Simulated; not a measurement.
NaCN (space group Imm2, No. 44). Coordinates: the input geometry of an electronic-structure calculation (not necessarily at equilibrium).

```cif
data_structure
_symmetry_space_group_name_H-M 'Imm2'
_symmetry_Int_Tables_number 44
_cell_length_a 3.6857
_cell_length_b 5.6104
_cell_length_c 4.8297
_cell_angle_alpha 90.000
_cell_angle_beta 90.000
_cell_angle_gamma 90.000
_cell_volume 99.87
loop_
_atom_site_label
_atom_site_type_symbol
_atom_site_symmetry_multiplicity
_atom_site_Wyckoff_symbol
_atom_site_fract_x
_atom_site_fract_y
_atom_site_fract_z
_atom_site_occupancy
Na1 Na 2 a 0.50000 0.50000 0.51142 1
C1 C 2 b 0.00000 0.50000 0.11613 1
N1 N 2 b 0.00000 0.50000 0.87245 1
```

Bonds are taken as C–N below 1.3 Å, C–Na below 3.2 Å and N–Na below 3.2 Å. Simplification: prune 0- and 1-connected atoms, fold 2-connected ones into links.

What net does this leave?

The result is a binodal (5,8)-connected, three-periodic net: C and N are 5-connected nodes; Na is an 8-connected node, in the ratio 2:1. It is a single net, without interpenetration.

```tsv
node	links	point symbol	coordination sequence
C and N	5	3²·4⁶·5²	5 23 34 85
Na	8	3²·4¹⁰·5⁸·6⁴·7⁴	8 16 50 60
```

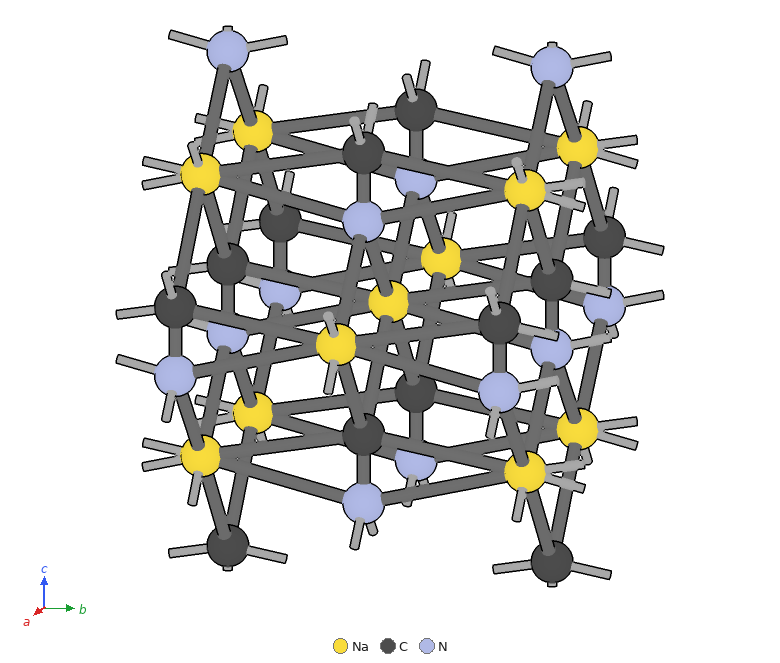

Nodes are coloured by element. Short stubs are edges that leave the cut-out.

The LDA single point behind this (3 atoms in its input) needed 7.2 s (wall time) on one thread (processor not recorded). The command was `dft run input.yaml --threads 1 --pin off --max-ram 1228MiB --backend cpu --events-out ev --progress --plain --runs-dir out`. The program was a development build.
